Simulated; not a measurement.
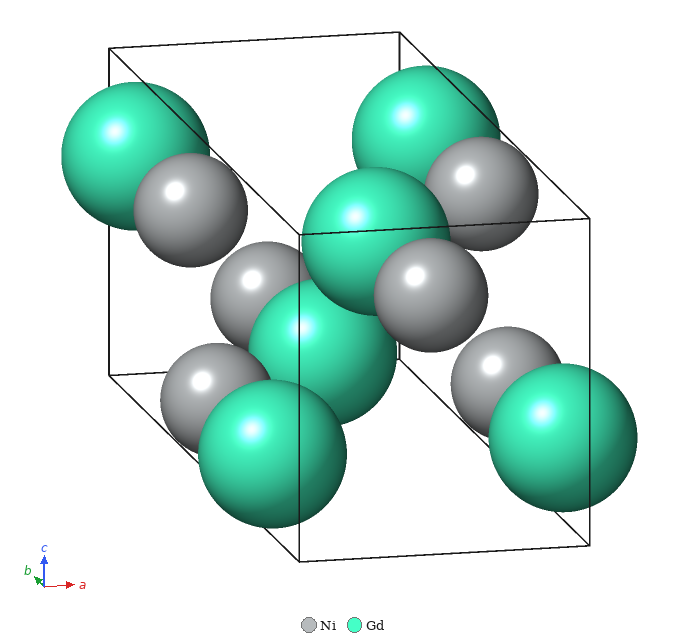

Drawn in the spheres-only manner and seen slightly off an axis. Atoms at the boundary of the conventional unit cell (the box) are drawn once for each face, edge or corner they touch.

Cell parameters: a = 3.764 Å, b = 10.329 Å, c = 4.242 Å, α = 90.00°, β = 90.00°, γ = 90.00°.

Which compound is drawn?

Answer. GdNi. The cell holds 4 Gd, 4 Ni, counting shared atoms by their share.

To which lattice type does it belong?

Answer. Base-centred orthorhombic.

Which space group does it belong to?

Answer. Cmcm (No. 63), with Ni on 4c and Gd on 4c.

Provenance: a structure as deposited in the Crystallography Open Database. Earlier steps of the study may have refined or changed the cell and positions. It was run through an electronic-structure code as a DFT input.

At this level of theory the cell isn't at rest (stretched, at -4 GPa), so its distances can differ from those at equilibrium, the more so the softer the solid.

Cost: the run behind this (4 atoms in its input) took 37 s (wall time) on 4 threads of Arm Neoverse V2, with a peak memory of 0.88 GiB. The host was shared, and the program was a development build.
